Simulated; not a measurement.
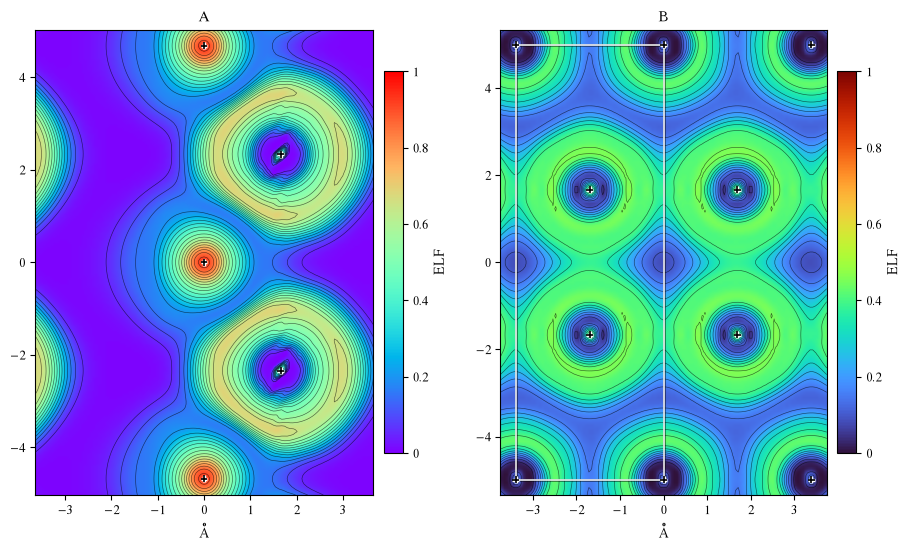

The ELF of 2 systems, each on a plane through atoms (crosses mark nuclei in the plane).

Theory: DFT PBE, scalar-relativistic, plane waves, PAW.

System 1: CdTe, the (110) plane of the conventional cell. Space group F-43m.

```
Cd Te
1.0
     6.61737    0.00000    0.00000
     0.00000    0.00000   -6.61737
     0.00000    6.61737    0.00000
Cd Te
4 4
Cartesian
  3.3087 0.0000 -3.3087
  0.0000 3.3087 -3.3087
  0.0000 0.0000 0.0000
  3.3087 3.3087 0.0000
  1.6543 1.6543 -4.9630
  4.9630 4.9630 -4.9630
  4.9630 1.6543 -1.6543
  1.6543 4.9630 -1.6543
```

System 2: TlBi2, the (110) plane of the conventional cell. Space group P6/mmm; a cell that goes back to a database of computed crystals (as listed there, or changed since), not necessarily the ambient phase; computed without spin polarisation.

```yaml
crystal:
  lattice:
    - [5.76528, 0.00000, 0.00000]
    - [-2.88264, 4.99288, 0.00000]
    - [0.00000, 0.00000, 3.39547]
  atoms:
    - { symbol: Tl, position: [0.00000, 0.00000, 0.00000] }
    - { symbol: Bi, position: [0.66667, 0.33333, 0.50000] }
    - { symbol: Bi, position: [0.33333, 0.66667, 0.50000] }
```

**Match each panel to its system.**

Panel A is system 1, CdTe: the plane holds Cd and Te. Cd–Te (2.87 Å): the ELF is about 0.50 at the midpoint and 0.15 at its lowest between the atoms. Panel B is system 2, TlBi2: the plane holds Tl and Bi. Bi–Bi (3.33 Å): the ELF is about 0.40 at the midpoint.

Cost: of two timed runs behind this (inputs of 2 to 3 atoms), the shorter took 8.1 s of wall time and the longer 13 s, on 1 to 4 threads of Arm Neoverse V2 or Intel Xeon Platinum 8259CL (Skylake/Cascade Lake). Of these: PBE cell relaxation, 13 s on 4 threads. Launch command of the longer: `dft run input.yaml --threads 4 --pin off --max-ram 10240MiB --backend cpu --events-out ev --progress --plain --runs-dir out`. The hosts were shared, and the program was a development build.
